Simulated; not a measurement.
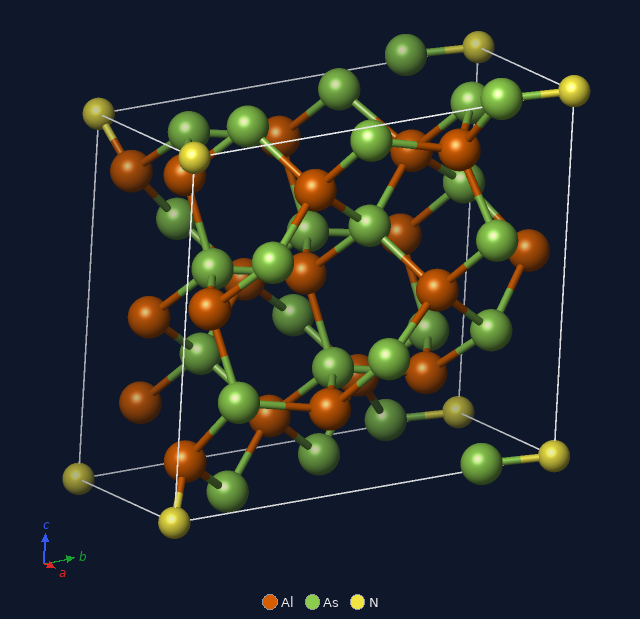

The figure gives a ball-and-stick picture of the atoms, viewed slightly off an axis. Thin lines show the simulation cell, with boundary atoms drawn in all their periodic places. Cell: a = 9.649 Å, b = 9.649 Å, c = 9.649 Å, α = 77.85°, β = 77.85°, γ = 77.85°.

What is this?

- This is Al₁₈As₁₈N.
- The cell comprises 1 formula unit: 18 Al, 18 As, 1 N.
- Each N is bonded to two Al and one As (about 1.8 Å to Al, 1.8 Å to As).
- The bonds build a three-dimensional framework.

The structure was taken from a structure listed in the Materials Project, repeated into a supercell with a point defect put in. The atoms were relaxed in a fixed cell with DFT PBE, scalar-relativistic, plane waves, PAW.

Cost: the PBE relaxation behind this (37 atoms in its input) needed 18 min (wall time) on 4 threads of Intel Xeon 6975P-C (Granite Rapids), with a peak memory of 3.7 GiB. The host was shared, and the program was a development build.
